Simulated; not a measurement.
## Two runs on Al₆Ru

System: Al₆Ru (Cmcm, 14 atoms in the cell).
Method of run A: DFT PBE, scalar-relativistic, plane waves, PAW, no spin polarisation.

The structure derives from a Materials Project entry. Text and figures count atoms from 1; the logs count them from 0 in places.

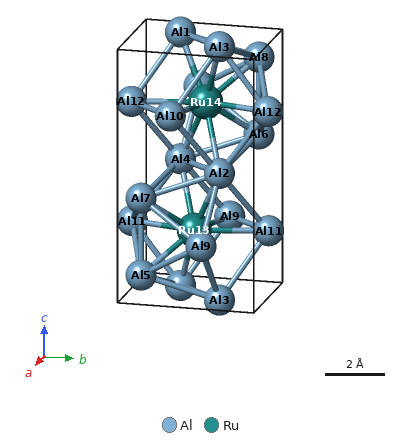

Figure 1. The structure (ball-and-stick view of the cell of the calculation, seen slightly off an axis; atoms are numbered from 1 in the order of the input). Near neighbours in the crystal (not all of them lie inside the picture): Al has 9 Al at 2.70 to 2.96 Å and 2 Ru at 2.56 to 2.62 Å; Al has 10 Al at 2.56 to 2.95 Å and 1 Ru at 2.50 Å; Ru has 10 Al at 2.50 to 2.62 Å.

## Input file, run A
```yaml
crystal:
  lattice:
    - [3.7297716873, -3.260128098, 0.0]
    - [3.7297716873, 3.260128098, 0.0]
    - [0.0, 0.0, 8.91300468]
  atoms:
    - { symbol: Al, position: [0.31901488, 0.31901488, 0.0] }
    - { symbol: Al, position: [0.68098512, 0.68098512, 0.5] }
    - { symbol: Al, position: [0.68098512, 0.68098512, 0.0] }
    - { symbol: Al, position: [0.31901488, 0.31901488, 0.5] }
    - { symbol: Al, position: [0.8571994, 0.1428006, 0.09841014] }
    - { symbol: Al, position: [0.1428006, 0.8571994, 0.59841014] }
    - { symbol: Al, position: [0.8571994, 0.1428006, 0.40158986] }
    - { symbol: Al, position: [0.1428006, 0.8571994, 0.90158986] }
    - { symbol: Al, position: [0.02104558, 0.617227, 0.25] }
    - { symbol: Al, position: [0.97895442, 0.382773, 0.75] }
    - { symbol: Al, position: [0.382773, 0.97895442, 0.25] }
    - { symbol: Al, position: [0.617227, 0.02104558, 0.75] }
    - { symbol: Ru, position: [0.53502658, 0.46497342, 0.25] }
    - { symbol: Ru, position: [0.46497342, 0.53502658, 0.75] }
basis:
  ecutwfc: 500
  fft_grid_basis: typed
kpoints:
  mp_grid: { grid: [8, 8, 4] }
hamiltonian:
  xc: pbe
  pseudopotentials: { kind: paw }
scf:
  occupations: { method: gaussian, width: 0.05 }
output:
  forces: true
  stress: true
  eigenvalues: true
  bader: true
  write_density: true
  volumetric_format: npy
  elf: true
```

Launched with:
```bash
dft run input.yaml --threads 4 --pin off --max-ram 8192MiB --backend cpu --events-out ev --progress --plain --runs-dir out
```

Hardware: 4 threads of Intel Xeon @ 2.50GHz (Skylake/Cascade Lake), 64 GiB of memory available, shared host.

## Output, shortened to warnings, some set-up lines, iterations and results (run A)
```
Basis set: ecut = 500 eV, 5511 PW (Γ), exchange–correlation on 80×80×144 points (8 copies of the dense FFT grid, shifted against one another)
Symmetry: 8 space group operations
k-points: 63 of 256
Initial density: superposition of atomic densities (neutral atoms: chi_scale 0, normalization atom), corrected by the library's trained network
[...]
SCF iter   1: F=—  HF=-18211.833288 eV  |F-HF|=—  |Δ(HF+E_count)|=         —  Δρ=5.80e-3  dr2=1.32e-1  ethr=1.77e-3  ⟨swp⟩=6.5  Hψ=13055  notcnv=0  defer=35
SCF iter   2: F=—  HF=-18211.820026 eV  |F-HF|=—  |Δ(HF+E_count)|=   1.33e-2  Δρ=2.78e-3  dr2=3.51e-2  ethr=1.94e-4  ⟨swp⟩=1.5  Hψ=3588  notcnv=0  defer=140
SCF iter   3: F=—  HF=-18211.814960 eV  |F-HF|=—  |Δ(HF+E_count)|=   5.07e-3  Δρ=4.38e-4  dr2=7.40e-4  ethr=5.16e-5  ⟨swp⟩=2.1  Hψ=3406  notcnv=0  defer=140
SCF iter   4: F=—  HF=-18211.814763 eV  |F-HF|=—  |Δ(HF+E_count)|=   1.96e-4  Δρ=1.25e-4  dr2=6.12e-5  ethr=1.09e-6  ⟨swp⟩=2.0  Hψ=4180  notcnv=0  defer=140
SCF iter   5: F=—  HF=-18211.814803 eV  |F-HF|=—  |Δ(HF+E_count)|=   3.92e-5  Δρ=2.84e-5  dr2=2.35e-6  ethr=9.00e-8  ⟨swp⟩=2.3  Hψ=4511  notcnv=0  defer=140
SCF iter   6: F=-18211.814802 eV  HF=-18211.814802 eV  |F-HF|=1.45e-8  |Δ(HF+E_count)|=   3.76e-7  Δρ=4.29e-6  dr2=3.80e-8  ethr=1.47e-10  ⟨swp⟩=9.6  Hψ=15944  notcnv=0
SCF 1 converged in 6 iterations: F = -18211.814802 eV  dr2 = 3.80e-8
SCF converged after 6 iterations
Free energy (F): -18211.814802 eV
Harris-Foulkes:  -18211.814802 eV  (|F-HF|=1.45e-8)
Internal energy: -18211.809592 eV  (E = F + TS)
E sigma→0 (E₀):  -18211.812197 eV
Entropy (-TS):   -0.005211 eV (-0.372 meV/atom)
Fermi energy:    10.372097 eV
--- Per-component energies (eV) ---
  E_band       = -323.156705
  E_kinetic    = 1319.792949
  E_local      = -5387.764573  (includes V_loc(G=0)·N_el)
  E_nonlocal   = 810.752137
  E_hartree    = 2129.696457
  E_xc         = -864.746170
  E_vxc        = -835.040020  (∫ρ·V_xc dr)
  E_paw        = -12532.234979  (= ΣΔE_a)
  E_vpaw       = -490.285621  (= ΣTr[D̂ρ^β])
  E_aug_tail   = 0.000169  (compensation charges beyond the density's cutoff)
  E_ewald      = -3687.305583
  E_smearing   = -0.005211  (= −TS)
  E_closure    = 0.000000  (closes the sum)
  Σ components = -18211.814802   (vs F -18211.814802, Δ=0.00e0)
--- Forces (eV/Å), atoms counted from 1 ---
  atom   1  Al    -0.02487622     0.00000000     0.00000000
  atom   2  Al     0.02487622     0.00000000     0.00000000
  atom   3  Al     0.02487622     0.00000000    -0.00000000
  atom   4  Al    -0.02487622     0.00000000    -0.00000000
  atom   5  Al     0.00000000    -0.04240449    -0.03254917
  atom   6  Al    -0.00000000     0.04240449    -0.03254917
  atom   7  Al     0.00000000    -0.04240449     0.03254917
  atom   8  Al    -0.00000000     0.04240449     0.03254917
  atom   9  Al     0.06688192     0.04237810     0.00000000
  atom  10  Al    -0.06688192    -0.04237810    -0.00000000
  atom  11  Al    -0.06688192     0.04237810    -0.00000000
  atom  12  Al     0.06688192    -0.04237810     0.00000000
  atom  13  Ru     0.00000000     0.03572918    -0.00000000
  atom  14  Ru    -0.00000000    -0.03572918     0.00000000
  max |Σ_I F_I| component: 4.16e-17 eV/Å
--- Stress (GPa, compression-positive) ---
        2.564511       0.000000      -0.000000
        0.000000       3.250173      -0.000000
       -0.000000      -0.000000       3.383453
  P = ⅓ Tr σ = 3.0660 GPa (30.660 kbar)
--- Bader charges: 14 sites ---
  site symbol  charge [e]  shift [e]
     0     Al      0.7490     0.0004
     1     Al      0.7490     0.0004
     2     Al      0.7490     0.0004
     3     Al      0.7490     0.0004
     4     Al      0.5579     0.0000
     5     Al      0.5579     0.0000
     6     Al      0.5579     0.0000
     7     Al      0.5579     0.0000
     8     Al      1.1047     0.0007
     9     Al      1.1047     0.0007
    10     Al      1.1047     0.0007
    11     Al      1.1047     0.0007
    12     Ru     -4.8232     0.0021
    13     Ru     -4.8232     0.0021
  estimated error of the sums over rays = 6.3e-4 e
```

Run B used a changed input.

## The two runs side by side

| quantity | run A | run B |
| --- | --- | --- |
| outcome | converged | converged |
| free energy per atom (eV) | −1300.8439 | −1301.0287 |
| gap on the mesh (eV) | 0.00 | 0.00 |
| pressure (GPa) | 3.07 | 3.98 |
| largest force (eV/Å) | 0.079 | 0.056 |
| SCF iterations | 6 | 7 |
| irreducible k-points | 63 | 63 |
| plane waves at Γ | 5511 | 5511 |
| wall time (shared host) | 1.9 min | 1.8 min |

Which change of the input explains these differences?

The change (lines with − go, lines with + come):
```diff
+total_charge: 0.25
-  elf: true
```

The total energies belong to different systems, so their difference says nothing on which is more stable or more accurate. The pressure goes from 3.07 to 3.98 GPa. The largest force goes from 0.079 to 0.056 eV/Å. A charged cell is computed with a uniform neutralising background, so its energy and pressure depend on the cell and aren't those of a real crystal. The SCF takes 7 iterations against 6.

## Output, shortened to warnings, some set-up lines, iterations and results (run B)
```
Basis set: ecut = 500 eV, 5511 PW (Γ), exchange–correlation on 80×80×144 points (8 copies of the dense FFT grid, shifted against one another)
Symmetry: 8 space group operations
k-points: 63 of 256
Initial density: superposition of atomic densities (neutral atoms scaled as one to the charged cell's electrons: chi_scale 0, normalization atom), corrected by the library's trained network
[...]
SCF iter   1: F=—  HF=-18214.527000 eV  |F-HF|=—  |Δ(HF+E_count)|=         —  Δρ=1.54e-2  dr2=1.02e0  ethr=1.77e-3  ⟨swp⟩=6.5  Hψ=13056  notcnv=0  defer=28
SCF iter   2: F=—  HF=-18214.419061 eV  |F-HF|=—  |Δ(HF+E_count)|=   1.08e-1  Δρ=4.96e-3  dr2=1.40e-1  ethr=1.50e-3  ⟨swp⟩=2.0  Hψ=3816  notcnv=0  defer=183
SCF iter   3: F=—  HF=-18214.403732 eV  |F-HF|=—  |Δ(HF+E_count)|=   1.53e-2  Δρ=1.16e-3  dr2=5.67e-3  ethr=2.06e-4  ⟨swp⟩=2.0  Hψ=3700  notcnv=0  defer=452
SCF iter   4: F=—  HF=-18214.402396 eV  |F-HF|=—  |Δ(HF+E_count)|=   1.34e-3  Δρ=2.12e-4  dr2=2.04e-4  ethr=8.37e-6  ⟨swp⟩=2.4  Hψ=4367  notcnv=0  defer=452
SCF iter   5: F=—  HF=-18214.402369 eV  |F-HF|=—  |Δ(HF+E_count)|=   2.66e-5  Δρ=3.45e-5  dr2=3.24e-6  ethr=3.01e-7  ⟨swp⟩=2.3  Hψ=4312  notcnv=0  defer=452
SCF iter   6: F=—  HF=-18214.402420 eV  |F-HF|=—  |Δ(HF+E_count)|=   5.12e-5  Δρ=6.93e-6  dr2=1.43e-7  ethr=4.78e-9  ⟨swp⟩=2.5  Hψ=4738  notcnv=0  defer=453
SCF iter   7: F=-18214.402420 eV  HF=-18214.402420 eV  |F-HF|=2.23e-9  |Δ(HF+E_count)|=   1.82e-8  Δρ=1.17e-6  dr2=3.69e-9  ethr=1.48e-10  ⟨swp⟩=10.1  Hψ=12662  notcnv=0
SCF 1 converged in 7 iterations: F = -18214.402420 eV  dr2 = 3.69e-9
SCF converged after 7 iterations
Free energy (F): -18214.402420 eV
Harris-Foulkes:  -18214.402420 eV  (|F-HF|=2.23e-9)
Internal energy: -18214.396904 eV  (E = F + TS)
E sigma→0 (E₀):  -18214.399662 eV
Entropy (-TS):   -0.005517 eV (-0.394 meV/atom)
Fermi energy:    10.329501 eV
--- Per-component energies (eV) ---
  E_band       = -325.221693
  E_kinetic    = 1316.116141
  E_local      = -5388.378831  (includes V_loc(G=0)·N_el)
  E_nonlocal   = 809.793156
  E_hartree    = 2129.447035
  E_xc         = -862.269839
  E_vxc        = -831.828256  (∫ρ·V_xc dr)
  E_paw        = -12531.799152  (= ΣΔE_a)
  E_vpaw       = -489.820764  (= ΣTr[D̂ρ^β])
  E_aug_tail   = 0.000169  (compensation charges beyond the density's cutoff)
  E_ewald      = -3687.305583
  E_smearing   = -0.005517  (= −TS)
  E_closure    = -0.000000  (closes the sum)
  E_deformation_potential = 4.418099  (in the stress; not in F)
  Σ components = -18214.402420   (vs F -18214.402420, Δ=0.00e0)
--- Forces (eV/Å), atoms counted from 1 ---
  atom   1  Al     0.00508045     0.00000000     0.00000000
  atom   2  Al    -0.00508045    -0.00000000     0.00000000
  atom   3  Al    -0.00508045    -0.00000000    -0.00000000
  atom   4  Al     0.00508045     0.00000000    -0.00000000
  atom   5  Al     0.00000000    -0.02901193    -0.00742825
  atom   6  Al     0.00000000     0.02901193    -0.00742825
  atom   7  Al     0.00000000    -0.02901193     0.00742825
  atom   8  Al    -0.00000000     0.02901193     0.00742825
  atom   9  Al     0.05165195     0.02075127     0.00000000
  atom  10  Al    -0.05165195    -0.02075127    -0.00000000
  atom  11  Al    -0.05165195     0.02075127    -0.00000000
  atom  12  Al     0.05165195    -0.02075127     0.00000000
  atom  13  Ru     0.00000000     0.03477593    -0.00000000
  atom  14  Ru    -0.00000000    -0.03477593     0.00000000
  max |Σ_I F_I| component: 1.39e-17 eV/Å
--- Stress (GPa, compression-positive) ---
        3.944528       0.000000      -0.000000
        0.000000       3.961211      -0.000000
       -0.000000      -0.000000       4.031873
  P = ⅓ Tr σ = 3.9792 GPa (39.792 kbar)
--- Bader charges: 14 sites ---
  site symbol  charge [e]  shift [e]
     0     Al      0.7616     0.0004
     1     Al      0.7617     0.0004
     2     Al      0.7616     0.0004
     3     Al      0.7617     0.0004
     4     Al      0.5848     0.0000
     5     Al      0.5848     0.0000
     6     Al      0.5848     0.0000
     7     Al      0.5848     0.0000
     8     Al      1.1173     0.0007
     9     Al      1.1173     0.0007
    10     Al      1.1173     0.0007
    11     Al      1.1173     0.0007
    12     Ru     -4.8025     0.0020
    13     Ru     -4.8025     0.0020
  estimated error of the sums over rays = 6.0e-4 e
```
